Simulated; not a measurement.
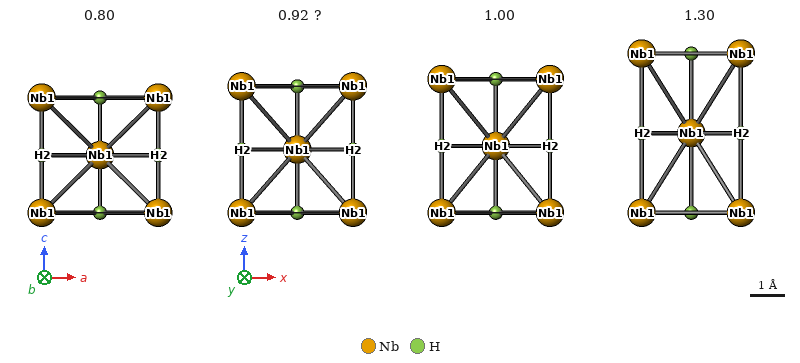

A scan of crystalline NbH (I4/mmm): the ratio of the cell's length along z to its lengths across, counted as 1 for the reference, is changed at fixed volume (a c/a path), with the atoms kept at their fractional coordinates. x, y and z are the Cartesian axes of the input. Style: ball-and-stick. Shown: the conventional cell (2 times the calculation's cell), along the b axis. Lengths and directions refer to the drawn axes.

All numbers below come from DFT r2SCAN, scalar-relativistic, plane waves, PAW. Settings: plane-wave cutoff 500 eV; k-point mesh 22 × 22 × 22; occupations gaussian; smearing width 0.15 eV; no spin polarisation. Energies (free energies at the smearing named) are counted from the cell as listed in its source, which wasn't relaxed.

```tsv
axial ratio over its reference value	energy change (meV/atom)
0.80	255.5
0.85	120.2
0.92	?
0.96	2.1
1.00	0.0
1.05	8.0
1.10	18.5
1.20	17.6
1.30	8.3
```

Estimate the missing energy from the other rows, and compare with the calculation.

Answer. A straight line between the two neighbours gives 45.0 meV/atom. A cubic through the four nearest rows (0.80, 0.85, 0.96, 1.00) gives, with Lagrange weights, (−0.1400)(255.5) + (0.4655)(120.2) + (0.9545)(2.1) + (−0.2800)(0.0) = 22.2 meV/atom. The calculation gives 21.3 meV/atom, so the cubic is 0.9 meV/atom too high and the straight line 23.7 meV/atom too high, as the curve bends upwards here.

The whole profile:

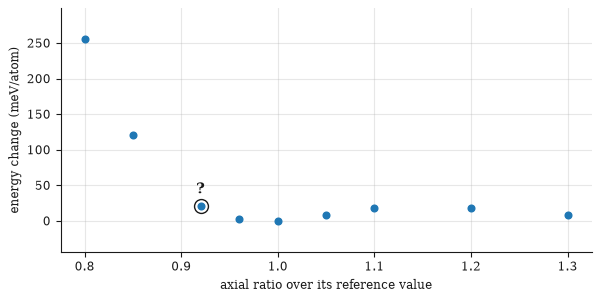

Run times: 8 of the runs behind this (r2SCAN single point; inputs of 2 atoms) took 6.3 to 8.4 s of wall time each (median 6.4 s), on one thread (processor not recorded). The program was a development build.
